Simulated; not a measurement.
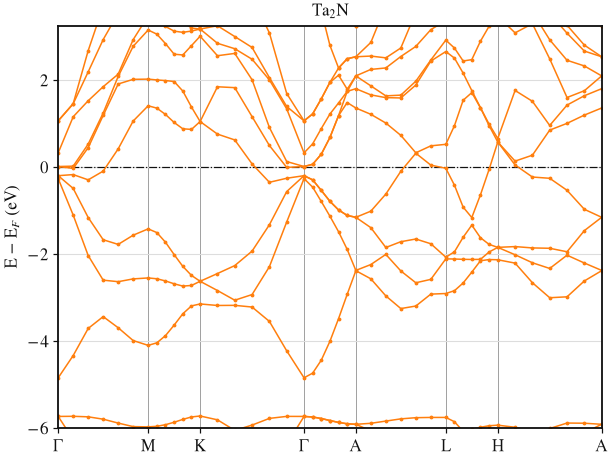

Band structure of CdI2-type Ta2N, space group P-3m1, 3 atoms in the cell, strain xy of 0.04 (a = 3.237 Å, c = 4.870 Å (hexagonal axes)). Level of theory: PBEsol, all-electron LAPW, no spin polarisation, no spin-orbit coupling, 10×10×6 k mesh, Fermi-Dirac smearing of 0.05 eV. Energies are counted from the Fermi level. The path runs straight from each named point to the next. The path has few k points, so lines between them are rough.

A metal: bands cross the Fermi level along this path. At M the nearest levels lie 1.42 eV below and 1.41 eV above the Fermi level.

Spin-orbit coupling is left out, which matters for Ta. The cell is at −26 GPa in this functional. The cell comes from a database of computed structures, and whether it is the stable form of this composition wasn't checked. Bands are joined in order of energy, so crossings between the computed points show as kinks or gaps.

Run time: the PBEsol band structure behind this (3 atoms in its input) needed 30 s (wall time) on 2 threads of AMD EPYC 7R43 (Zen 3), with a peak memory of 0.61 GiB. The host was shared with other jobs. The program was a development build.
